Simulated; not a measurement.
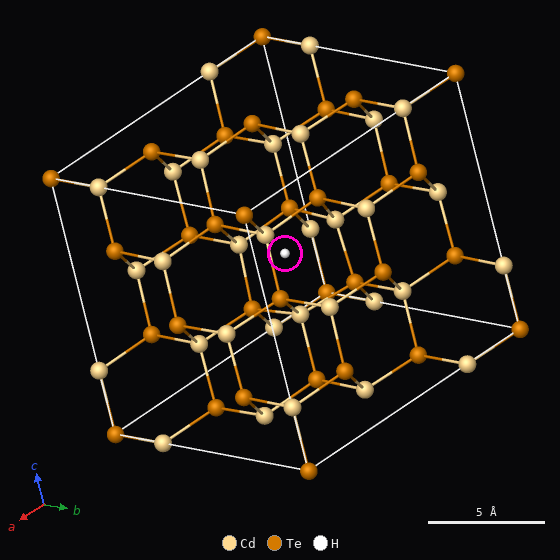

The crystal in a ball-and-stick representation, seen from a general direction. The edges of the supercell are marked. The host is CdTe, in a cell of 32 sites, and the cell carries a charge of +1. A ring marks the defect's site.

What imperfection does the supercell contain?

Answer. An interstitial hydrogen atom. It has no bonds drawn to it.

The atoms were relaxed in the host's cell with DFT PBE, scalar-relativistic, plane waves, PAW.

Time and hardware: the PBE relaxation behind this took 72 s (wall time) on 4 threads of Intel Xeon 6975P-C (Granite Rapids). Shared machine; development build.
